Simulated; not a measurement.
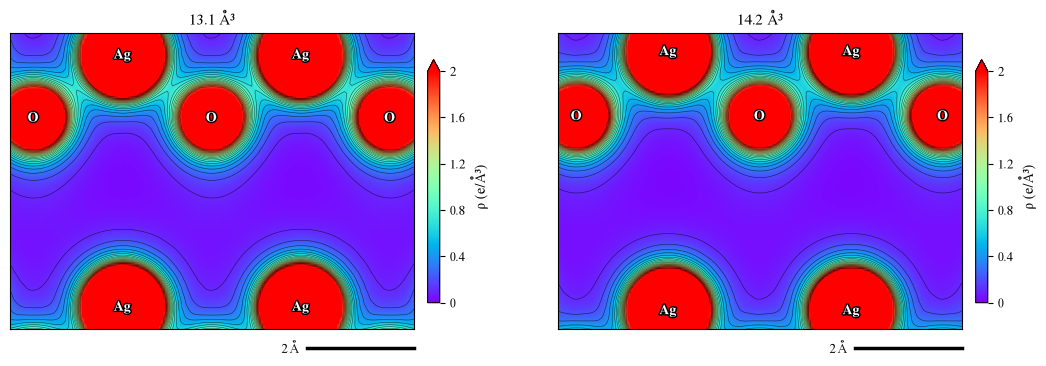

AgO. The valence pseudo-density of cells scaled evenly to different volumes (given per atom above each panel), on the (101̄) plane of each (indices in the axes of the cell below), at one length scale and on one colour scale.

Computed without spin polarisation.

Level of theory: DFT, PBEsol, PAW with the program's default frozen-core files, scalar-relativistic.

In a PAW calculation such maps are meaningful between the atoms, not at the nuclei.

The largest cell:

```yaml
crystal:
  lattice:
    - [0.00000, 2.42395, 2.42395]
    - [2.42395, 0.00000, 2.42395]
    - [2.42395, 2.42395, 0.00000]
  atoms:
    - { symbol: Ag, position: [0.00000, 0.00000, 0.00000] }
    - { symbol: O, position: [0.75000, 0.75000, 0.75000] }
```

| volume (Å³/atom) | Ag–O contact in the plane (Å) | ρ at its midpoint (e/Å³) | pressure (GPa) | 
| --- | --- | --- | --- |
| 13.12 | 2.043 | 0.740 | 22.4 | 
| 13.96 | 2.085 | ? | ? | 
| 14.24 | 2.099 | 0.650 | 7.9 | 

Q: Estimate the missing row, and compare with the calculation.

A: Over the known rows ln ρ falls by 2.32 per Å of Ag–O distance (the line through the two), which gives 0.671 e/Å³ at 2.085 Å; the calculation gives 0.671 e/Å³. For the pressure, a straight line in volume between the neighbouring rows gives 11.5 GPa; the calculation gives 10.9, lower because pressure rises ever faster on compression.

Cost: 3 timed runs behind this (inputs of 2 atoms) took 2.2 to 15 s of wall time each, on one thread of Intel Xeon 6975P-C (Granite Rapids). Launch command: `dft run input.yaml --threads 1 --pin off --max-ram 3072MiB --backend cpu --events-out ev --progress --plain --runs-dir out`. The hosts were shared, and the program was a development build.
